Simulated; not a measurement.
Single-point calculation, with input and output: InAs (part 1 of 2)

- system: InAs (slab, 16 atoms in the cell)
- method: DFT PBEsol, scalar-relativistic, plane waves, PAW, no spin polarisation

The structure derives from a Materials Project entry. It belongs to a series of runs on one base structure; here: (1 0 1) slab cut from the bulk. Figures and captions count atoms from 1; the log counts them from 0 in places.

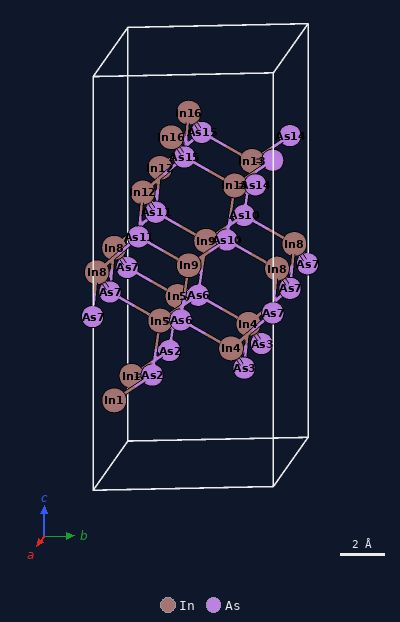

Fig. 1: The structure (ball-and-stick view of the 2 × 1 repeat of the cell, with the vacuum cut short, seen slightly off an axis; atoms are numbered from 1 in the order of the input). An atom can appear more than once, as a periodic image.

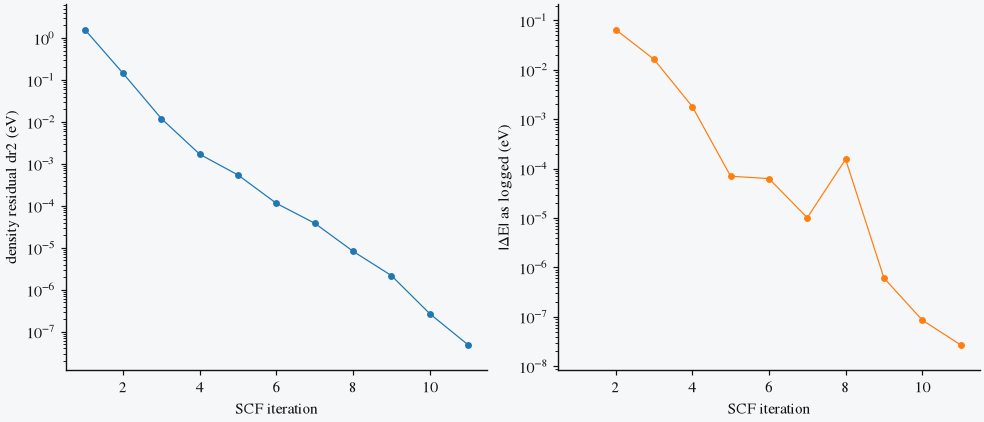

Fig. 2: Convergence of the self-consistent field: density residual dr2 and size of the energy change against the SCF iteration. The residual falls at every step.

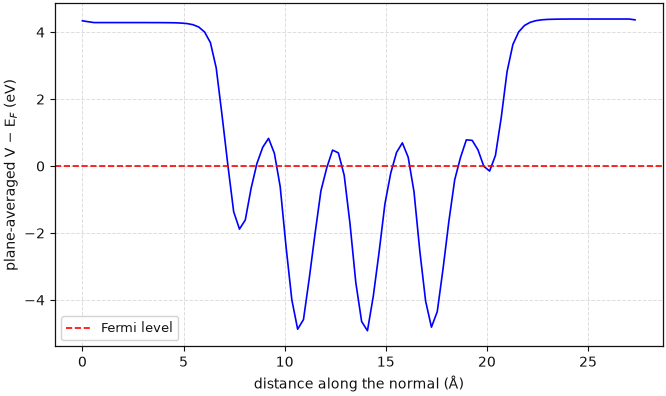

Fig. 3: Plane average of the electrostatic potential energy of an electron across the cell, from the Fermi level. The vacuum level lies 4.39 eV above the Fermi level on the upper side and 4.29 eV on the lower.

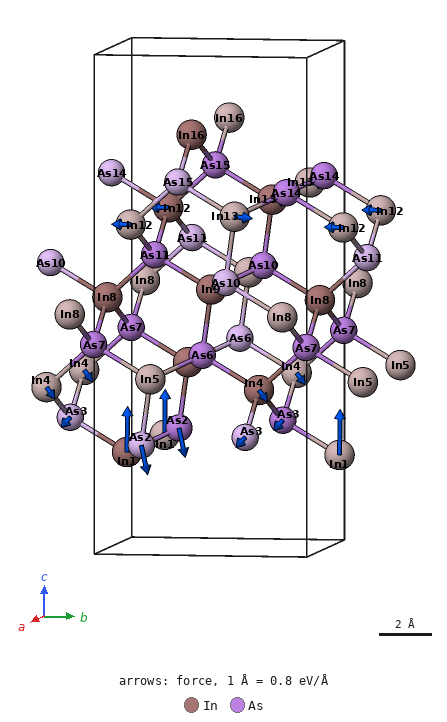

Fig. 4: Forces on the atoms as blue arrows (ball-and-stick view of the cell of the calculation, with the vacuum cut short, seen slightly off an axis; neighbours outside the cell are drawn fainter; atoms are numbered from 1 in the order of the input); the smallest are left out. The largest act on In1 (1.46 eV/Å); As2 (0.97 eV/Å); In12 (0.65 eV/Å); In13 (0.61 eV/Å), among others. The geometry is not a stationary point of this energy.

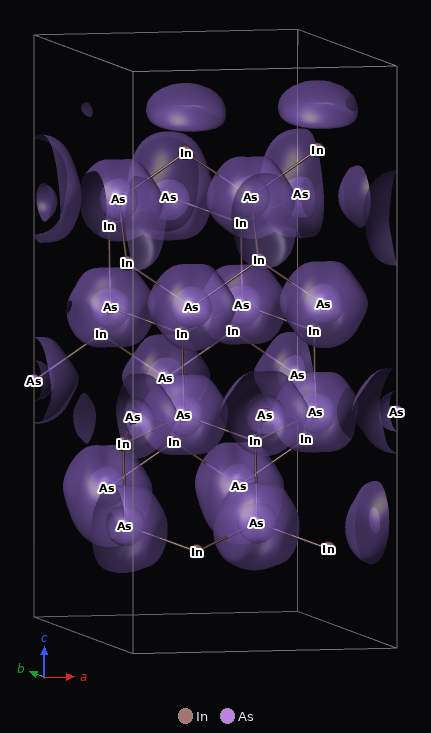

Fig. 5: Isosurface of the electron localisation function at 0.55 (purple), seen slightly off an axis. Core shells and regions of very low density are left out. Sticks mark near contacts. Profiles from the grid: In–As (2.63 Å): the ELF is about 0.50 at the midpoint. In a PAW calculation such maps are meaningful between the atoms, not at the nuclei.

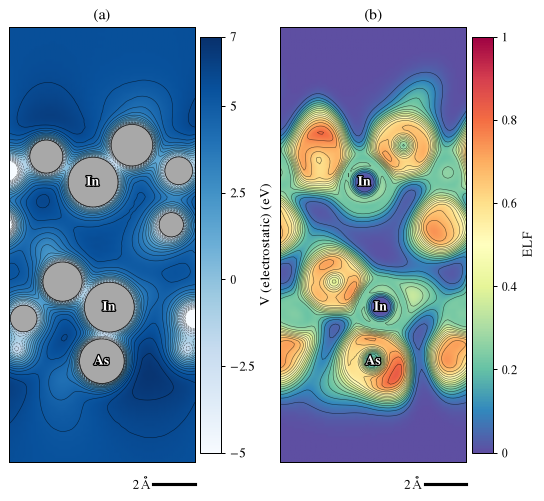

Fig. 6: (a) electrostatic potential (local pseudopotential plus Hartree) felt by an electron; (b) ELF on the (100) plane of the calculation cell, a cut from vacuum to vacuum. Grey discs, where drawn, cover atomic cores. Atoms in the plane: As and In. In–As (2.63 Å): the ELF is about 0.50 at the midpoint.

These pictures come from the run below.

## Input
```yaml
crystal:
  lattice:
    - [4.2945604719, 0.0, 0.0]
    - [-2.1472802359, 7.9777037362, 0.0]
    - [0.0, 0.0, 27.612815983]
  atoms:
    - { symbol: In, position: [0.5360083149, 0.0720166298, 0.2716130077] }
    - { symbol: As, position: [0.1213829793, 0.2427659586, 0.2963661508] }
    - { symbol: As, position: [0.389494781, 0.7789895619, 0.3162258892] }
    - { symbol: In, position: [0.8765673233, 0.7531346466, 0.3709117] }
    - { symbol: In, position: [0.144679125, 0.2893582499, 0.3907714385] }
    - { symbol: As, position: [0.7300537894, 0.4601075787, 0.4155245815] }
    - { symbol: As, position: [0.998165591, 0.9963311821, 0.43538432] }
    - { symbol: In, position: [0.4852381333, 0.9704762667, 0.4900701308] }
    - { symbol: In, position: [0.753349935, 0.50669987, 0.5099298692] }
    - { symbol: As, position: [0.3387245994, 0.6774491988, 0.5346830123] }
    - { symbol: As, position: [0.6068364011, 0.2136728022, 0.5545427508] }
    - { symbol: In, position: [0.0939089434, 0.1878178868, 0.6092285615] }
    - { symbol: In, position: [0.3620207451, 0.7240414901, 0.6290883] }
    - { symbol: As, position: [0.9473954095, 0.8947908189, 0.6538414431] }
    - { symbol: As, position: [0.2155072111, 0.4310144223, 0.6737011815] }
    - { symbol: In, position: [0.7025797534, 0.4051595069, 0.7283869923] }
basis:
  ecutwfc: 420
kpoints:
  mp_grid: { grid: [8, 5, 1] }
hamiltonian:
  xc: pbesol
scf:
  occupations: { method: gaussian, width: 0.1 }
output:
  forces: true
  stress: true
  eigenvalues: true
  write_density: true
  write_potential: true
  elf: true
  volumetric_format: npy
efield:
  axis: 3
  dipole_correction: true
  ramp_width: 0.04
```

Launch command:
```bash
dft run input.yaml --threads 2 --pin off --max-ram 5120MiB --backend cpu --events-out ev --progress --plain --runs-dir out
```

## What the program printed
```
Warning: crystal.symmetry: narrowed to the stabiliser of the k-point mesh — unitary ops 2 → 1; excluded 1 operation that carries a point of the 8×5×1 mesh (shift [0, 0, 0]) off the mesh (the run samples exactly the mesh kpoints.mp_grid names, as under crystal.symmetry.detect: false, and its converged state has the mesh's symmetry, not the crystal's; ε∞, the Born charges and the force constants of a linear response (`dielectric:` by the response, `phonons.method: dfpt`) are averaged over those of the crystal's operations that the state keeps within a tolerance, where `mesh_tensors`, `unaveraged_element` or `gamma_mean_max_change_ev_ang2` stands beside them; a row that `dielectric.field_direction` solves alone is averaged likewise, with nothing beside; a Γ-centred mesh of equal divisions is mapped onto itself by every operation and keeps the whole group, as does a half-shifted one under kpoints.further_shifts: images)
Engine: dft, x86_64-unknown-linux-gnu
Pseudopotentials: kind: paw
Pseudopotential: In, paw, valence charge 13, recommended cutoff 420 eV (normal), In.paw
Pseudopotential: As, paw, valence charge 15, recommended cutoff 420 eV (normal), As.paw
Functional definition: PBEsol
  exchange = pbesol_x
  correlation = pbesol_c
Crystal: 16 atoms, lattice volume = 946.035 Å³
Basis set: ecut = 420 eV, 18509 PW (Γ), exchange–correlation on 60×120×384 points (8 copies of the dense FFT grid, shifted against one another)
Bands: 135, of which v1, the nominal top of the filled ones, is band 112 counted from 1 (111 counted from 0)
Symmetry: 1 space group operations
k-points: 21 of 40 (time reversal used)
Non-local potential: In, projectors of the file, l = 0: 2, l = 1: 2, l = 2: 2, l = 3: 2
Non-local potential: As, projectors of the file, l = 0: 2, l = 1: 2, l = 2: 3, l = 3: 1
PAW form: soft (Blöchl's): semilocal exchange-correlation on the pseudo side does not see the compensation charge
PAW frozen core: In, regenerated for the run's functional, and the local potential with it (the file was generated under x = pbe(κ = 0.804, μ = 0.2195149727645171), c = pbe(β = 0.06672455060314922))
PAW frozen core: As, regenerated for the run's functional, and the local potential with it (the file was generated under x = pbe(κ = 0.804, μ = 0.2195149727645171), c = pbe(β = 0.06672455060314922))
PAW one-centre angular grid: In, 590 points (default); XC on 64 Gauss nodes
PAW one-centre angular grid: As, 590 points (default); XC on 64 Gauss nodes
Initial density: superposition of atomic densities (neutral atoms: chi_scale 0, normalization atom), corrected by the library's trained network
Initial wavefunctions: pseudopotential atomic-orbital guess
Functional: x = pbesol(κ = 0.804, μ = 0.12345679012345678), c = pbesol(β = 0.046)
```

Run time: the PBEsol single point behind this (16 atoms in its input) needed 6.3 min (wall time) on 2 threads of Intel Xeon at 2.5 GHz (Skylake/Cascade Lake), with a peak memory of 2.9 GiB. The host was shared, so the time is rough. The program was a development build.
